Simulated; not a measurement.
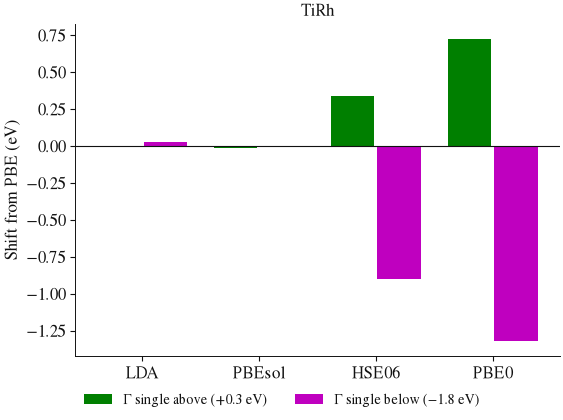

Levels near the Fermi level of TiRh, space group P4/mmm (No. 123), 2 atoms in the cell (a = 2.988 Å, c = 3.350 Å (tetragonal axes)), a metal, by five methods on one cell, as shifts from PBE. Each level is counted from the Fermi level of its run and named by k point, degeneracy (spin aside) and side; the legend gives its PBE energy.

Which method departs most from PBE, and how?

PBE0: it moves Γ single above by +0.72 eV and Γ single below by −1.32 eV. Exact exchange pushes filled levels down from the Fermi level and so widens the occupied bands.

```csv
method,Γ single above (eV),Γ single below (eV)
LDA,0.32,−1.74
PBE,0.32,−1.76
PBEsol,0.31,−1.77
HSE06,0.66,−2.66
PBE0,1.04,−3.08
```

Settings. LDA: built-in PAW, 9×9×8 k mesh, 420 eV cutoff, Fermi-Dirac smearing of 0.05 eV. PBE: built-in PAW, 9×9×8 k mesh, 420 eV cutoff, Gaussian smearing of 0.02 eV. PBEsol: built-in PAW, 8×8×7 k mesh, 420 eV cutoff, Fermi-Dirac smearing of 0.05 eV. HSE06: built-in PAW, 6×6×6 k mesh, 420 eV cutoff, Fermi-Dirac smearing of 0.05 eV. PBE0: built-in PAW, 6×6×6 k mesh, 420 eV cutoff, Fermi-Dirac smearing of 0.05 eV. No run carries moments or holds spin-orbit coupling.

LDA, PBEsol, HSE06 and PBE0: the PAW data sets were made with another functional. HSE06 and PBE0: the k mesh is thin for exact exchange. PBEsol: the k mesh is thin for a metal, so its Fermi level is uncertain. PBE0: unscreened exact exchange wrongly thins out the states at the Fermi level of a metal. The meshes or smearings differ, which moves the Fermi levels.

Wall times with 2 atoms in the input: PBEsol single point, 0.99 s on 2 threads; PBE single point, 1.2 s on 2 threads; LDA single point, 6 s on 2 threads; HSE06 single point, 21 s on one NVIDIA H100 GPU, with 2 threads; PBE0 single point, 58 s on one NVIDIA H100 GPU, with 2 threads. They ran on 2 threads of various AMD EPYC, Arm Neoverse and Intel Xeon processors, plus one NVIDIA H100 GPU for 2 of the runs. This isn't a like-for-like benchmark. The hosts were shared with other jobs. The program was a development build.
